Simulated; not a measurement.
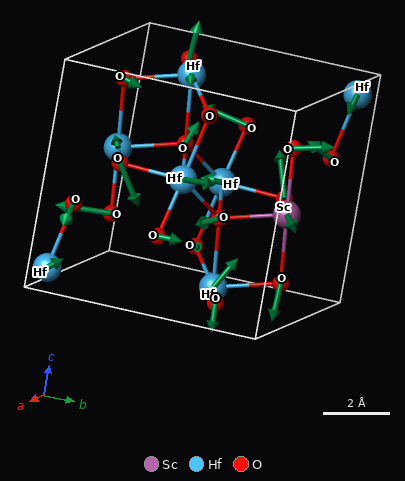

This is a relaxation of a defect cell of composition Hf7ScO16. The starting structure is drawn; green arrows show the displacements, 30 times their true length.

A ball-and-stick model of the cell of the calculation, seen slightly off an axis.

Theory: DFT PBEsol, scalar-relativistic, plane waves, PAW. (plane-wave cutoff 420 eV; k-point mesh 2 × 2 × 2; occupations gaussian; smearing width 0.02 eV; mesh shifted by (0.5, 0.5, 0.5); collinear spin; atoms relaxed in a fixed cell; force threshold 0.03 eV/Å; at most 40 steps)

Q: What did the optimiser do to the structure, and how much energy did it gain?

A: After 3 geometry steps the energy has fallen by 0.132 eV per cell of the calculation. The largest force component goes from 0.88 to 0.03 eV/Å. An O atom moves most: 0.058 Å roughly along −b. By element the largest moves are O 0.058 Å, Hf 0.039 Å, Sc 0.022 Å. The cell doesn't change. Among the contacts that change: O–Sc 2.228 → 2.277 Å, Hf–Sc 3.440 → 3.396 Å, Hf–Hf 3.533 → 3.491 Å, Hf–Hf 3.305 → 3.346 Å.

Limits of the set-up: the k-point mesh is coarse for a cell with partly filled bands; the periodic images lie only 6.7 Å apart, so the values are limited by the cell's size.

The PBEsol relaxation behind this (24 atoms in its input) took 60 s (wall time) on 8 threads of Arm Neoverse V2, with a peak memory of 2 GiB. Launch command: `dft run input.yaml --threads 8 --pin off --max-ram 16384MiB --backend cpu --events-out ev --progress --plain --runs-dir out`. The host was shared with other jobs. The program was a development build.
